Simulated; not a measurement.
Take the following structure.

```
Ba Ti O
1.0
     4.01263    0.00000    0.00000
     0.00000    5.71242    0.00000
     0.00000    0.00000    5.72903
Ba Ti O
2 2 6
Direct
  0.00000 0.00000 0.00000
  0.00000 0.50000 0.50000
  0.50000 0.50000 0.01240
  0.50000 0.00000 0.51240
  0.00000 0.50000 0.98740
  0.50000 0.25670 0.24854
  0.50000 0.74330 0.24854
  0.00000 0.00000 0.48740
  0.50000 0.75670 0.74854
  0.50000 0.24330 0.74854
```

Question: Interpret the file: composition, symmetry and coordination.

Answer: The structure is one of BaTiO3. It belongs to space group Amm2 (No. 38) and has a base-centred orthorhombic lattice. Counting shared atoms by their share gives 2 Ba, 2 Ti, 6 O, or 10 atoms. About every Ba there are twelve O in a cuboctahedral arrangement at 2.79 to 2.94 Å. Each Ti atom is coordinated by six O in a distorted octahedral arrangement at 1.94 to 2.11 Å. O bonds to four Ba and two Ti in a distorted octahedral arrangement (2.79 to 2.94 Å to Ba, 1.94 to 2.11 Å to Ti). The bonds build a three-dimensional framework.

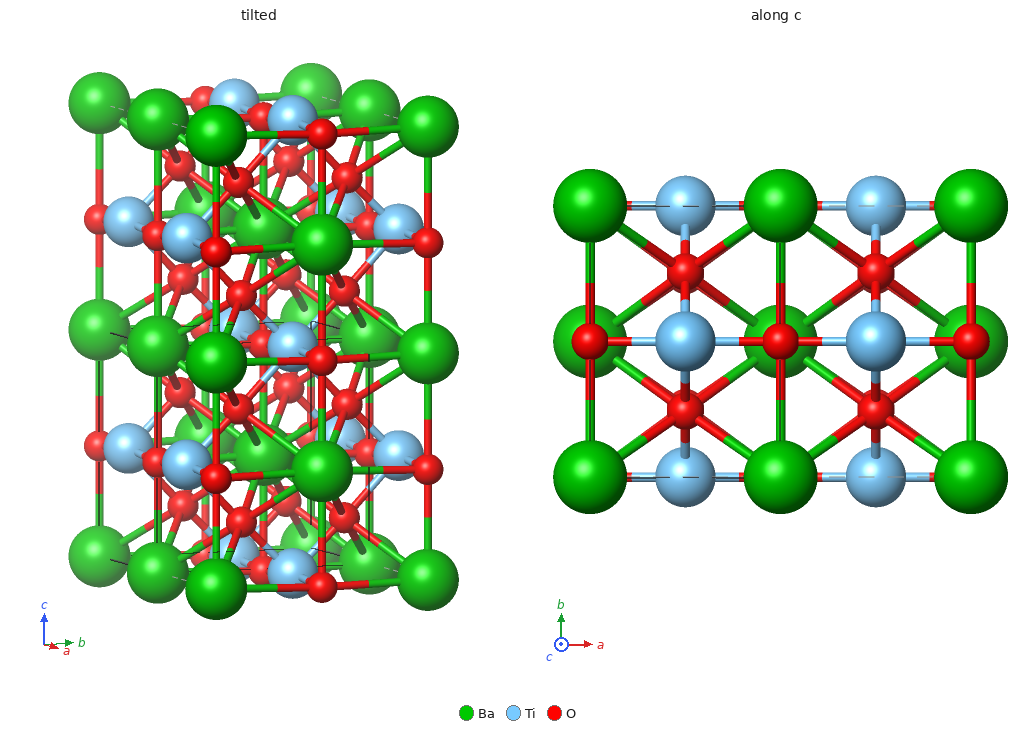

Ball-and-stick representation of a periodic structure, projected slightly off an axis and along the c axis. A block of 2×1×2 cells is shown, with one conventional unit cell in solid outline.

Provenance: a structure as deposited in the Crystallography Open Database, scaled to 102.1 % of the listed volume; not relaxed. It was run through an electronic-structure code as a DFT input.

At this level of theory the cell isn't at rest (stretched, at -4 GPa), so its distances can differ from those at equilibrium, the more so the softer the solid.

Run time: the run behind this (10 atoms in its input) needed 2.7 min on one thread (processor not recorded). The program was a development build.
